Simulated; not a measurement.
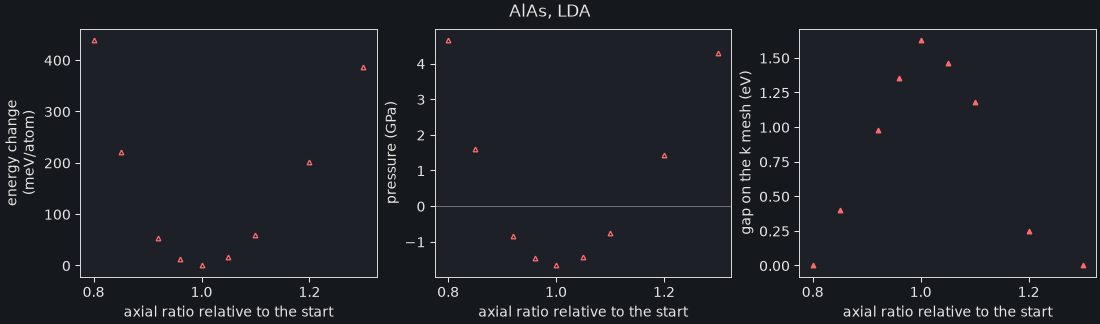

The picture above shows the energy change, pressure and gap on the k mesh against relative axial ratio for AlAs, space group P6_3mc (No. 186).

Cell as given: a = 4.002 Å, b = 4.002 Å, c = 6.578 Å, α = 90.00°, β = 90.00°, γ = 120.00°; 4 atoms.

Method: deformation of a crystal at fixed volume, lengths along the axis scaled against those across it, fractional coordinates fixed, by plane-wave density functional theory with PAW datasets, free energies less that of the undisturbed cell, pressure positive in compression; scalar-relativistic. Level: LDA, no spin polarisation.

```tsv
setting	value
wave cutoff	420 eV
k mesh	12×12×6
occupations	Gaussian
smearing width	0.05 eV
k shift	(0, 0, 0) (mesh steps)
start	as given
path	axial
axis direction	(0, 0, 1) (Cartesian unit vector)
```

Tabulate the plotted points.

```json
{"axial ratio relative to the start": "0.80", "energy change (meV/atom)": "439", "pressure (GPa)": "4.666", "gap on the k mesh (eV)": "0.000"}
{"axial ratio relative to the start": "0.85", "energy change (meV/atom)": "222", "pressure (GPa)": "1.592", "gap on the k mesh (eV)": "0.399"}
{"axial ratio relative to the start": "0.92", "energy change (meV/atom)": "54", "pressure (GPa)": "-0.842", "gap on the k mesh (eV)": "0.980"}
{"axial ratio relative to the start": "0.96", "energy change (meV/atom)": "13", "pressure (GPa)": "-1.470", "gap on the k mesh (eV)": "1.355"}
{"axial ratio relative to the start": "1.00", "energy change (meV/atom)": "0", "pressure (GPa)": "-1.666", "gap on the k mesh (eV)": "1.630"}
{"axial ratio relative to the start": "1.05", "energy change (meV/atom)": "16", "pressure (GPa)": "-1.424", "gap on the k mesh (eV)": "1.466"}
{"axial ratio relative to the start": "1.10", "energy change (meV/atom)": "60", "pressure (GPa)": "-0.761", "gap on the k mesh (eV)": "1.178"}
{"axial ratio relative to the start": "1.20", "energy change (meV/atom)": "202", "pressure (GPa)": "1.441", "gap on the k mesh (eV)": "0.247"}
{"axial ratio relative to the start": "1.30", "energy change (meV/atom)": "387", "pressure (GPa)": "4.301", "gap on the k mesh (eV)": "0.000"}
```

Keep in mind: gap closes along the scan on a mesh chosen for the insulator; reference crystal is not relaxed; the atomic fractions, and in a volume scan the shape, are frozen while scaling, which makes layered, chain and framework solids too stiff.

Timing: 9 of the runs behind this (LDA single point; inputs of 4 atoms) took 17 to 33 s of wall time each (median 21 s), on one thread of Intel Xeon at 2.5 GHz (Skylake/Cascade Lake). Launch command: `dft run input.yaml --threads 1 --pin off --max-ram 2560MiB --backend cpu --events-out ev --progress --plain --runs-dir out`. The hosts were shared, and the program was a development build.
